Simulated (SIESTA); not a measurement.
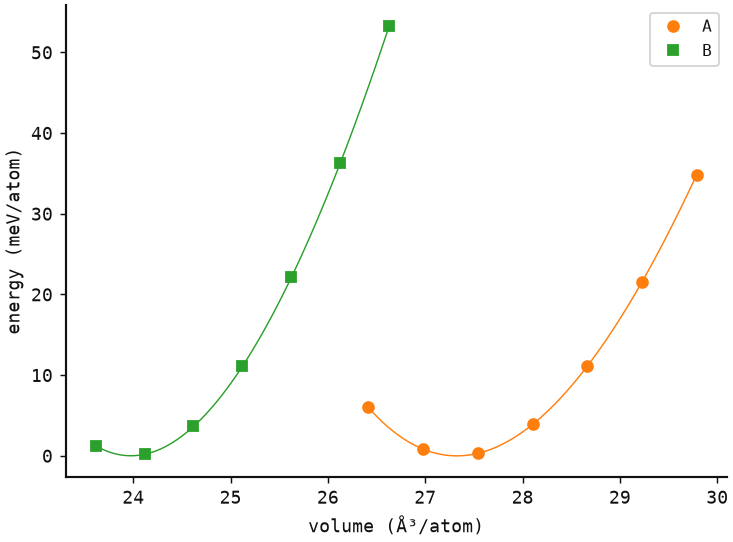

The figure compares two calculations of the energy against volume, each curve from its own zero. The first is for CdSe, space group P6_3mc (No. 186).

The cell holds 4 atoms.

Computed with SIESTA 5.4.2: DFT in numerical atomic orbitals with pseudopotentials, no spin polarisation; energies at scaled volumes of the given cell, shape and fractions fixed, counted from the fit's minimum, third-order Birch-Murnaghan fit. Level: LDA.

```csv
setting,value
k mesh,7×7×4
occupations,Fermi–Dirac
smearing width,0.05 eV
potentials,"PseudoDojo 0.4 standard, converted to PSML, two zetas on semicore shells"
program settings,"basis DZP, mesh cutoff 800 Ry"
```

In the second, Se is replaced by S on all its sites, which gives CdS in the same structure.

Which of A and B is the second calculation, and what did the change do?

B. The equilibrium volume falls from 27.32 to 23.98 Å³/atom (−12 %) and the bulk modulus rises from 59.5 to 70.8 GPa (+19 %).

For both, limits of the calculation: mulliken charges of long orbitals; shape and atomic fractions are frozen while scaling, which makes layered, chain and framework solids too stiff.

V0 and the bulk modulus come from third-order Birch–Murnaghan fits.

Time and hardware: of two timed runs behind this (LDA equation of state; inputs of 4 atoms), the shorter took 5.8 min of wall time and the longer 7.3 min, on one thread of Intel Xeon Platinum 8259CL (Skylake/Cascade Lake) or Intel Xeon Platinum 8375C (Ice Lake). The hosts were shared, so the times are rough.
